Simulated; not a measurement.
System: Li₃ClO, space group Pm-3m (No. 221).

The given structure:
```yaml
crystal:
  lattice:
    - [3.90834, 0.00000, 0.00000]
    - [0.00000, 3.90834, 0.00000]
    - [0.00000, 0.00000, 3.90834]
  atoms:
    - { symbol: Li, position: [0.00000, 0.50000, 0.50000] }
    - { symbol: Li, position: [0.50000, 0.00000, 0.50000] }
    - { symbol: Li, position: [0.50000, 0.50000, 0.00000] }
    - { symbol: Cl, position: [0.00000, 0.00000, 0.00000] }
    - { symbol: O, position: [0.50000, 0.50000, 0.50000] }
```

Method: one atom of a crystal moved over a plane, all else fixed, by plane-wave density functional theory with PAW datasets, free energies less that of the undisturbed cell. Level: PBEsol, no spin polarisation.

| setting | value |
| --- | --- |
| wave cutoff | 420 eV |
| k mesh | 6×6×6 |
| occupations | Gaussian |
| smearing width | 0.05 eV |
| k shift | (0, 0, 0) (mesh steps) |
| start | as given |
| moved atom | 5 |
| direction 1 | (0.7071, 0.7071, 0) (Cartesian unit vector) |
| direction 2 | (0, 0, 1) (Cartesian unit vector) |

Predict the map of the energy change over displacement d2 and displacement d1. The grid: displacement d2 −0.45, −0.225, 0, 0.225, 0.45 Å; displacement d1 −0.45, −0.225, 0, 0.225, 0.45 Å.

At the origin the energy is lower than all eight neighbouring grid points, so a minimum lies at or close to the given structure. The energy change is least, 0.00 eV/cell, at displacement d2 of 0 Å and displacement d1 of 0 Å, and largest, 1.33 eV/cell, at displacement d2 of −0.45 Å and displacement d1 of −0.45 Å (and at equivalent points).

Energy change (eV/cell); rows displacement d1 (Å), columns displacement d2 (Å):
```csv
,-0.45,-0.225,0,0.225,0.45
-0.45,1.33,0.84,0.72,0.84,1.33
-0.225,1.04,0.34,0.17,0.34,1.04
0,0.96,0.19,0.00,0.19,0.96
0.225,1.04,0.34,0.17,0.34,1.04
0.45,1.33,0.84,0.72,0.84,1.33
```

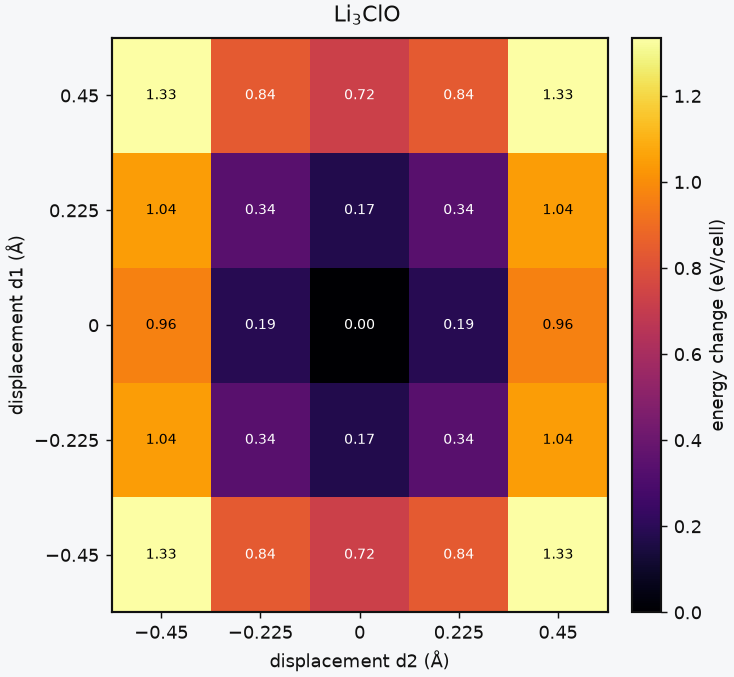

Limits of the calculation: reference crystal is not relaxed.

Time and hardware: 9 of the runs behind this (PBEsol single point; inputs of 5 atoms) took 2.9 to 11 s of wall time each (median 9.2 s), on one thread (processor not recorded). The program was a development build.
